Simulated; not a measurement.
**Ce: density, localisation and related maps**

```
Ce
1.0
     3.86051    0.00000    0.00000
     0.00000    3.86051    0.00000
     0.00000    0.00000    3.86051
Ce
2
Direct
  0.00000 0.00000 0.00000
  0.50000 0.50000 0.50000
```

Space group Im-3m; a structure from a database of computed crystals, not necessarily the ambient phase; computed pressure about −5 GPa in this cell; the SCF solution may not be the lowest one; no Hubbard U on the f states and no spin–orbit coupling; spin-polarised.

Method: Kohn-Sham DFT of a periodic cell, PBEsol, built-in PAW.

Core electrons are frozen (PAW), and the valence fields are smoothed inside the atomic spheres.

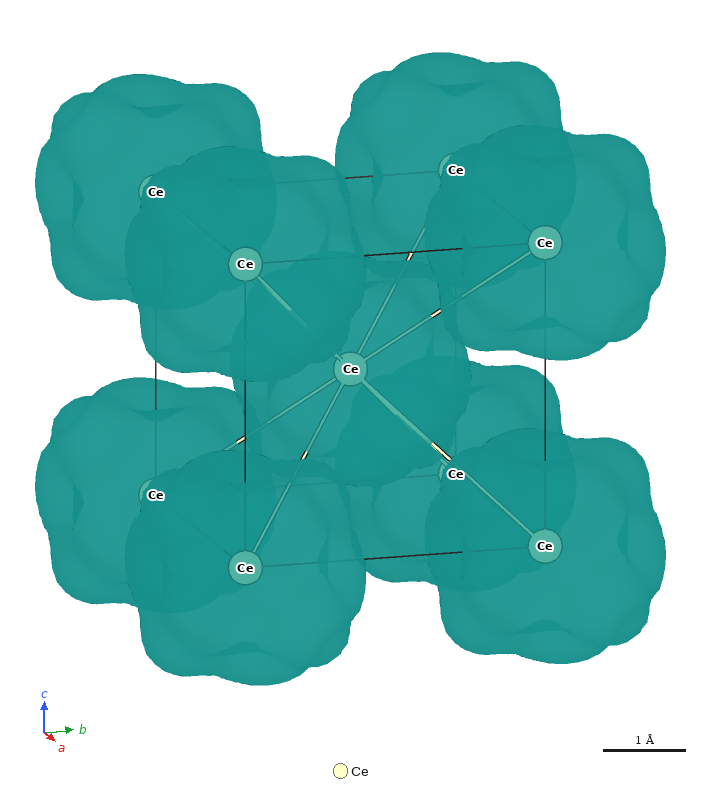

Figure 1. Isosurfaces of the spin density at +0.006 (teal) and −0.006 e/Å³ (pink), seen slightly off an axis. Sticks mark near contacts.

**Which atoms carry the moments, and with what signs?**

The spin density sits on Ce: +0.4 μB (×2) in one cell of 2 atoms: parallel moments, as they must be, since the calculation's own cell holds one magnetic site. The cell of the calculation (1 atoms) carries 0.5 μB of net spin moment. Only one sign reaches the isovalue.

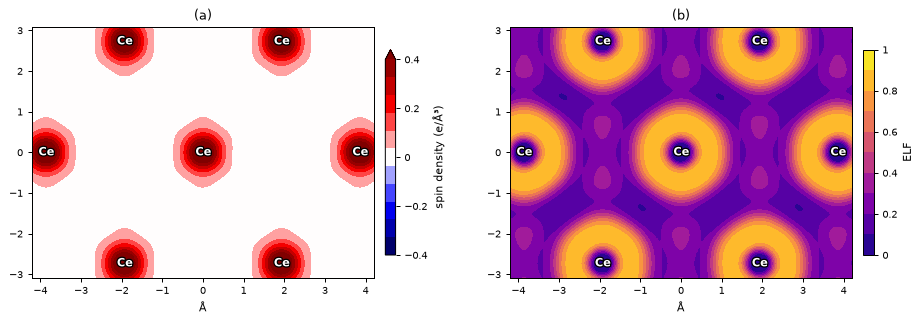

Figure 2. (a) spin density; (b) electron localisation function on the (011̄) plane of the conventional cell.

**Interpret the plot.**

The section cuts through Ce sites.
Ce–Ce (3.34 Å): the ELF is about 0.10 at the midpoint: no shared electron pair shows on this line.
The features right at Ce lie inside the PAW spheres, where the map follows smoothed inner orbitals and isn't to be read closely.

A run of the PBEsol single point behind this took 8 s of wall time on one thread of Intel Xeon at 2.3 GHz, with a peak memory of 0.4 GiB. The command was `dft run input.yaml --threads 1 --pin off --max-ram 3584MiB --backend cpu --events-out ev --progress --plain --runs-dir out`. The host was shared, so the time is rough. The program was a development build.
